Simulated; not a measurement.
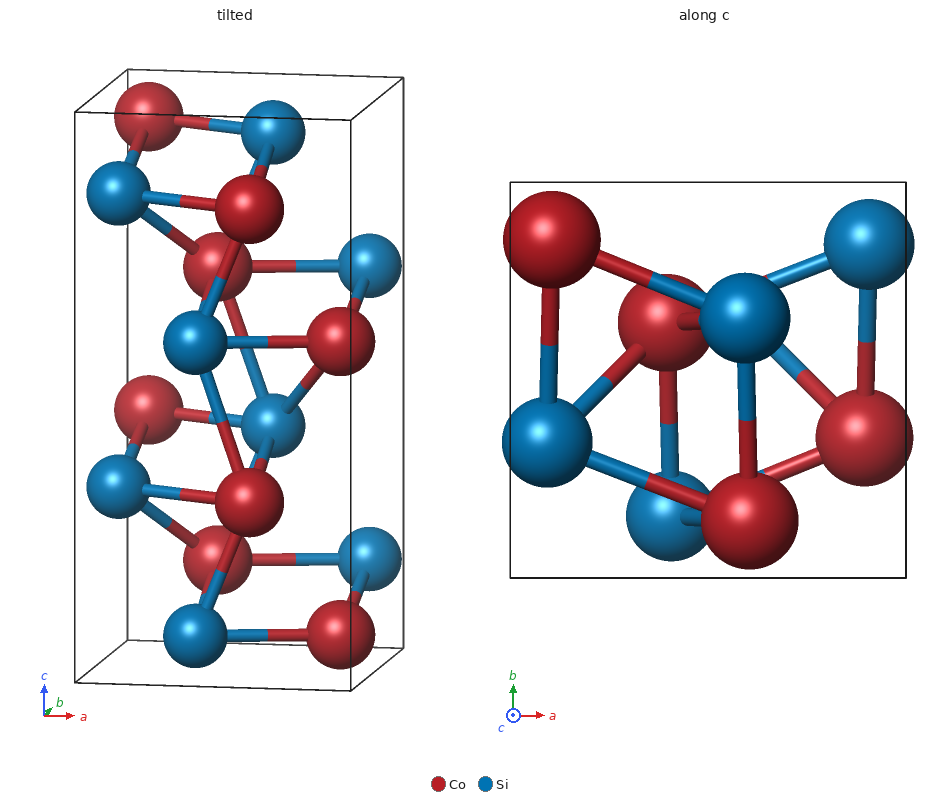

Crystal structure, ball-and-stick style, seen slightly off an axis and along the c axis. The conventional unit cell is drawn as a box.

CoSi, space group P2_1 (No. 4), a = 4.43 Å, b = 4.43 Å, c = 9.11 Å, α = 90.00°, β = 90.00°, γ = 90.00°.

The numbers come from an electronic-structure code, DFT PBE, scalar-relativistic, plane waves, PAW, using wavefunction cutoff 420 eV, k-points about 0.16 Å⁻¹ apart, Gaussian smearing of 0.15 eV, no spin polarisation (a spin-restricted run, not always the ground state).

Predict the gap.

Answer. No gap: in this calculation bands cross the Fermi level.

How far is the cell from zero pressure?

Answer. The computed pressure is -4.5 GPa (stretched: it would shrink). The stress isn't hydrostatic: its largest component is 7.1 GPa in size.

The structure comes from a structure as deposited in the Crystallography Open Database. The crystal was then opened or pressed together across a cut. It was run through an electronic-structure code as a DFT input.

At this level of theory the run's own cell isn't at rest (stretched, at -5 GPa and forces up to 1.0 eV/Å), so its distances can differ from those at equilibrium, the more so the softer the solid.

The PBE single point behind this (16 atoms in its input) took 86 s on 2 threads of Intel Xeon 6975P-C (Granite Rapids), with a peak memory of 1.6 GiB. Command: `dft run input.yaml --threads 2 --pin off --max-ram 5120MiB --backend cpu --events-out ev --progress --plain --runs-dir out`. The host was shared, so the time is rough. The program was a development build.
